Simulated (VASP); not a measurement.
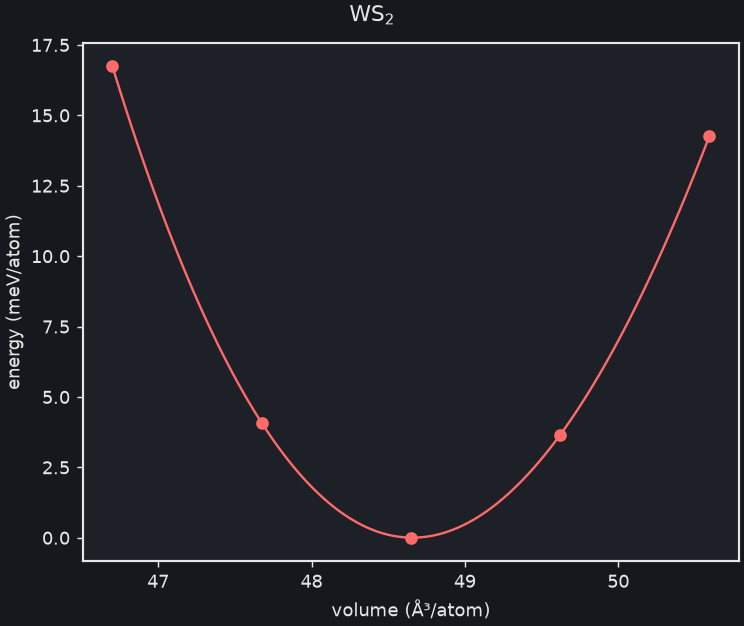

The picture above shows the energy against volume for WS₂, space group P-6m2 (No. 187).

Starting cell:
```
CELL_PARAMETERS angstrom
3.15566 0.00000 0.00000
-1.57783 2.73288 0.00000
0.00000 0.00000 16.92299
ATOMIC_POSITIONS crystal
W 0.00000 0.00000 0.00000
S 0.33333 0.66667 0.09193
S 0.33333 0.66667 0.90807
```

How it was computed, with VASP 6.6.1: plane-wave DFT, no spin polarisation; energies at scaled volumes of the given cell, shape and fractions fixed, counted from the fit's minimum, third-order Birch-Murnaghan fit. Level: HSE06.

```csv
setting,value
k mesh,6×6×1
occupations,Gaussian
smearing width,0.02 eV
potentials,"VASP PAW PBE potentials, recommended"
wave cutoff,520 eV
```

From this curve and the settings, what does the calculation give for the pressure at the same points?

The pressure falls from 2.81 GPa at volume 46.70 Å³/atom to −2.31 GPa at 50.59 Å³/atom, and changes sign near 48.63 Å³/atom.

```csv
volume (Å³/atom),pressure (GPa)
46.70,2.81
47.68,1.32
48.65,-0.02
49.62,-1.22
50.59,-2.31
```

Note: the atomic fractions, and in a volume scan the shape, are frozen while scaling, which makes layered, chain and framework solids too stiff.

Run times: 6 timed runs behind this (HSE06 equation of state; inputs of 3 atoms) needed 3.5 to 18 min of wall time each (median 3.7 min), on 4 MPI ranks of Intel Xeon Platinum 8488C (Sapphire Rapids). Launch command: `mpirun -np 4 vasp_std > vasp.out`. The hosts were shared with other jobs, which can slow a run.
